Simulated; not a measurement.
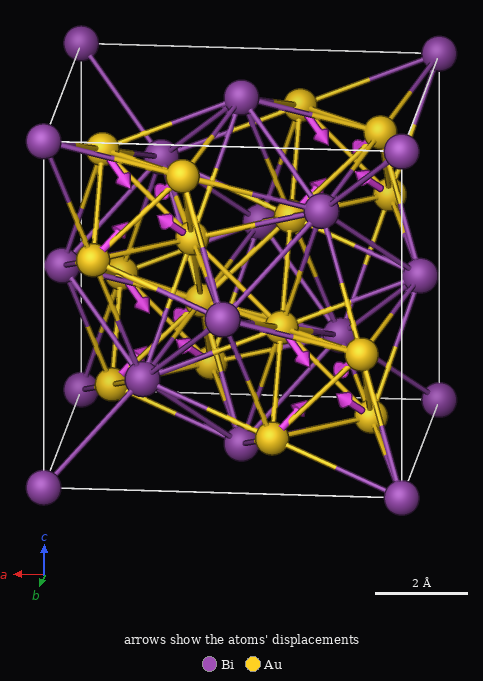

Normal modes of crystalline BiAu2, at the zone centre. The optical levels lie at 11 (×3), 59 (×3), 65 (×3), 95 (×2), 131 (×3), 196 cm⁻¹. One mode is drawn. Displacements are drawn as pink arrows; their common scale and sign are arbitrary. A ball-and-stick model of the conventional cell (4 times the calculation's cell), seen from a free direction. Lengths and directions refer to the drawn axes.

Level of theory: DFT LDA, scalar-relativistic, plane waves, PAW. Settings: plane-wave cutoff 420 eV; k-point mesh 8 × 8 × 8; occupations fermi dirac; smearing width 0.15 eV; no spin polarisation.

The frequencies depend somewhat on the k-mesh and the smearing.

Which of these frequencies is the drawn mode's?

Answer. The level at 196 cm⁻¹. This is the A₂u mode, the highest optical level, silent by symmetry (neither infrared- nor Raman-active). The Bi atoms stay at rest; atoms of one kind move against one another, with no net shift of their sublattice.

Cost: the LDA phonon run behind this took 3.8 min on 2 threads of Arm Neoverse V1, with a peak memory of 3.1 GiB. Command: `dft run input.yaml --threads 2 --pin off --max-ram 6144MiB --backend cpu --events-out ev --progress --plain --runs-dir out`. The host was shared, and the program was a development build.
